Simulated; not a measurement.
# Calculations on Bi

## 1. A change

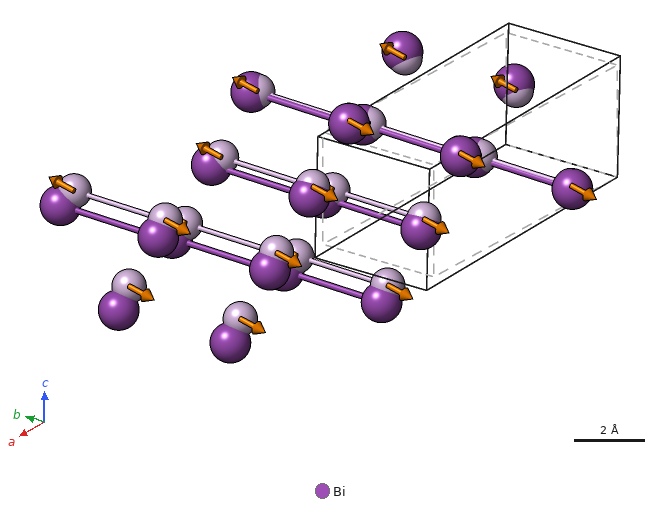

A symmetric starting cell of Bi, drawn pale, and a changed version of it, drawn solid. The orange arrows show how the atoms are displaced (without the part that the change of the cell carries along), magnified 10 times. Besides, the cell is strained by +9.3 % along [1 0 −3], +1.3 % along [2 0 3], +0.4 % along b (volume +11.3 %). Style: ball-and-stick. Shown: the conventional cell (2 times the calculation's cell), repeated 2 × 2 × 1 with one cell outlined, from a free direction. Lengths and directions refer to the drawn axes.

Computed with DFT PBEsol, scalar-relativistic, plane waves, PAW. (plane-wave cutoff 420 eV; k-point mesh 10 × 10 × 14; occupations gaussian; smearing width 0.1 eV; no spin polarisation)

How are the atoms displaced, and what does the calculation give?

Answer. Atoms are displaced by 0.10 Å relative to the cell. No relaxation follows. The starting cell wasn't computed here and needn't be at equilibrium, so the pressure needn't be due to the change alone. Near-neighbour distances before and after: Bi–Bi 3.300 → 3.561 Å, Bi–Bi 3.314 → 3.561 Å, Bi–Bi 3.155 → 3.094 Å, Bi–Bi 3.207 → 3.217 Å. The space group stays C2/m (No. 12). The pressure is −2.8 GPa (not all of it need come from the change, since the unchanged cell can be under pressure at this level too). The principal stresses (compression positive) are −4.9 GPa along c and −1.7 GPa across it. The largest forces, 0.14 eV/Å, act on 2 Bi atoms of the calculation's cell. The forces point straight back along the displacements (cosine −0.99).

## 2. A change

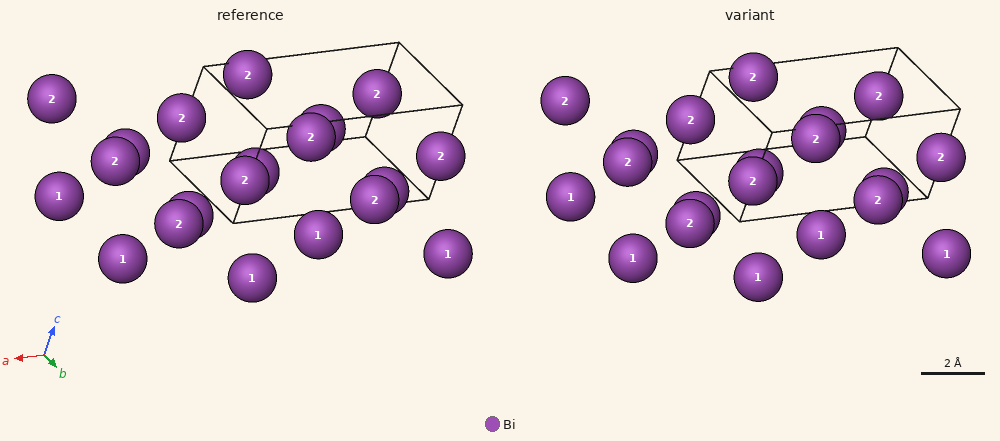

Left: a symmetric starting cell of Bi. Right: the same structure after one change, at the same scale. The picture is a spheres-only view of the conventional cell (2 times the calculation's cell), repeated 2 × 2 × 1 with one cell outlined, seen from a free direction. Lengths and directions refer to the drawn axes.

Theory: DFT PBEsol, scalar-relativistic, plane waves, PAW. Set-up: plane-wave cutoff 420 eV; k-point mesh 10 × 10 × 14; occupations gaussian; smearing width 0.1 eV; no spin polarisation.

Q: What distinguishes the right structure from the left one?

A: The cell is strained by −1.7 % along b, −3.8 % along a, −5.6 % roughly along [1 0 3] (volume −10.8 %) and atoms are displaced by 0.06 Å relative to the cell: Bi2 0.06 Å roughly along [−1 0 3]. No relaxation follows. The starting cell wasn't computed here and needn't be at equilibrium, so the pressure needn't be due to the change alone.

Q: How do the computed properties respond?

A: Among the bonded contacts that change: Bi–Bi 3.770 → 3.529 Å, Bi–Bi 3.300 → 3.126 Å, Bi–Bi 3.314 → 3.156 Å, Bi–Bi 3.207 → 3.113 Å. The space group stays C2/m (No. 12). The pressure is 10.5 GPa (not all of it need come from the change, since the unchanged cell can be under pressure at this level too). The principal stresses (compression positive) are 12.0 GPa along c, 10.6 GPa along [3 0 2], 8.8 GPa along b. The largest forces, 0.14 eV/Å, act on Bi1 and Bi2; on Bi1 it points along [−1 0 −1]. The forces have little in common with the displacements (cosine −0.24).

## 3. Distortion

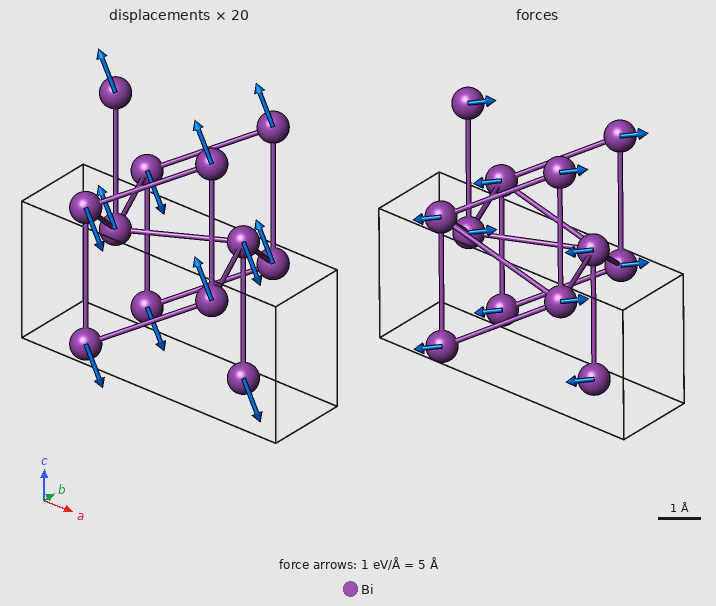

Left: a symmetric starting cell of Bi, with blue arrows for the displacements applied to it (without the part that the change of the cell carries along). Right: the displaced structure with the computed forces. Besides, the cell is strained by −1.7 % along b, −3.8 % along a, −5.6 % roughly along [1 0 3] (volume −10.8 %). The picture is a ball-and-stick view of the conventional cell (2 times the calculation's cell), repeated 1 × 1 × 2 with one cell outlined, seen slightly off an axis. Lengths and directions refer to the drawn axes.

The calculation used DFT PBEsol, scalar-relativistic, plane waves, PAW. Set-up: plane-wave cutoff 420 eV; k-point mesh 10 × 10 × 14; occupations gaussian; smearing width 0.1 eV; no spin polarisation.

**Describe the distortion and the response.**

Atoms are displaced by 0.06 Å relative to the cell. No relaxation follows. The starting cell wasn't computed here and needn't be at equilibrium, so the pressure needn't be due to the change alone. Some distances before and after: Bi–Bi 3.770 → 3.529 Å, Bi–Bi 3.300 → 3.126 Å, Bi–Bi 3.314 → 3.156 Å, Bi–Bi 3.207 → 3.113 Å. The space group stays C2/m (No. 12). The pressure is 10.5 GPa (not all of it need come from the change, since the unchanged cell can be under pressure at this level too). The principal stresses (compression positive) are 12.0 GPa along c, 10.6 GPa along [3 0 2], 8.8 GPa along b. The largest forces, 0.14 eV/Å, act on 2 Bi atoms of the calculation's cell. The forces have little in common with the displacements (cosine −0.24).

Cost: of two timed runs behind this (PBEsol single point; inputs of 2 atoms), the shorter took 25 s of wall time and the longer 33 s, on one thread (processor not recorded). Launch command: `dft run input.yaml --threads 1 --pin off --max-ram 1331MiB --backend cpu --events-out ev --progress --plain --runs-dir out`. The program was a development build.
